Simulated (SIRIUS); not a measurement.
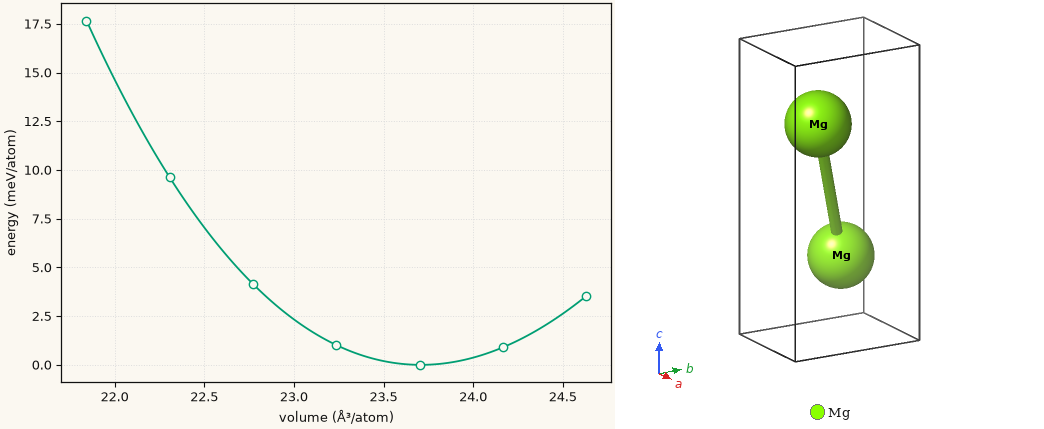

Plotted: energy against volume for Mg, space group P6_3/mmc (No. 194). The conventional cell is drawn beside the plot.

Starting cell:
```
CELL_PARAMETERS angstrom
3.20930 0.00000 0.00000
-1.60465 2.77934 0.00000
0.00000 0.00000 5.21030
ATOMIC_POSITIONS crystal
Mg 0.66667 0.33333 0.75000
Mg 0.33333 0.66667 0.25000
```

Method: all-electron LAPW DFT, no spin polarisation; energies at scaled volumes of the given cell, shape and fractions fixed, counted from the fit's minimum, third-order Birch-Murnaghan fit (SIRIUS 7.12.0). Level: RPBE.

k mesh 10×10×5; occupations Fermi–Dirac; smearing width 0.05 eV; potentials all electron FP LAPW; program settings basis apw+lo standard, gk cutoff 3.41 1/bohr, pw cutoff 20 1/bohr.

### How stiff is the solid, and where is its volume at rest?

A third-order Birch–Murnaghan fit gives V0 = 23.71 Å³/atom, B0 = 33.6 GPa and B′ = 4.1.

Keep in mind: the atomic fractions, and in a volume scan the shape, are frozen while scaling, which makes layered, chain and framework solids too stiff.

Cost: the RPBE equation of state behind this (2 atoms in its input) needed 3.5 min (wall time) on one thread of Arm Neoverse V1. The host was shared, so the time is rough.
